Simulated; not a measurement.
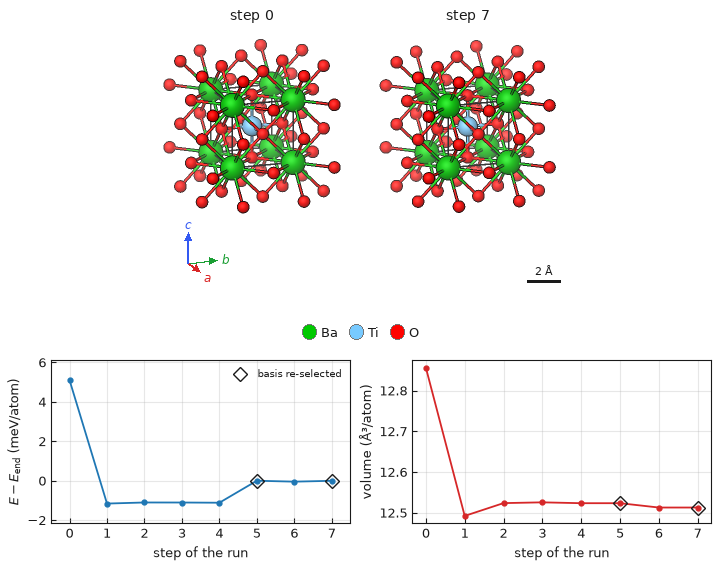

First and last geometry of a relaxation of crystalline BaTiO3 (set up in P4/mmm), with the history of the run. The picture is a ball-and-stick view of the cell of the calculation, seen slightly off an axis.

Theory: DFT PBEsol, scalar-relativistic, plane waves, PAW. Set-up: plane-wave cutoff 420 eV; k-point mesh 8 × 8 × 8; occupations gaussian; smearing width 0.02 eV; no spin polarisation; cell and atoms relaxed; force threshold 0.005 eV/Å; at most 80 steps.

What do the curves and the structures tell?

Answer. It converged. No atom moves by more than 0.005 Å relative to the cell. Cell: a = b 4.000 → 3.970 Å (−0.7 %), c 4.018 → 3.970 Å (−1.2 %). Volume −2.7 %. Among the contacts that change: Ba–Ti 3.469 → 3.438 Å, Ba–O 2.835 → 2.807 Å, O–Ti 2.009 → 1.985 Å. Within 0.06 Å the space group is Pm-3m at the start and Pm-3m at the end; at a tighter tolerance it can be lower. Over 5 accepted moves (7 points after the start) the energy falls by 5.1 meV per atom. All forces vanish by symmetry, so only the cell relaxes. The pressure goes from −4.59 to −0.01 GPa. The SCF was repeated twice at an unchanged geometry on a basis and grid sized afresh for the cell, which shifted the energy by 1.1 meV per atom at most.

Timing: a run of the PBEsol cell relaxation behind this (5 atoms in its input) took 25 s (wall time) on 2 threads of Intel Xeon Platinum 8488C (Sapphire Rapids), with a peak memory of 0.5 GiB. The command was `dft run input.yaml --threads 2 --pin off --max-ram 5120MiB --backend cpu --events-out ev --progress --plain --runs-dir out`. The host was shared, and the program was a development build.
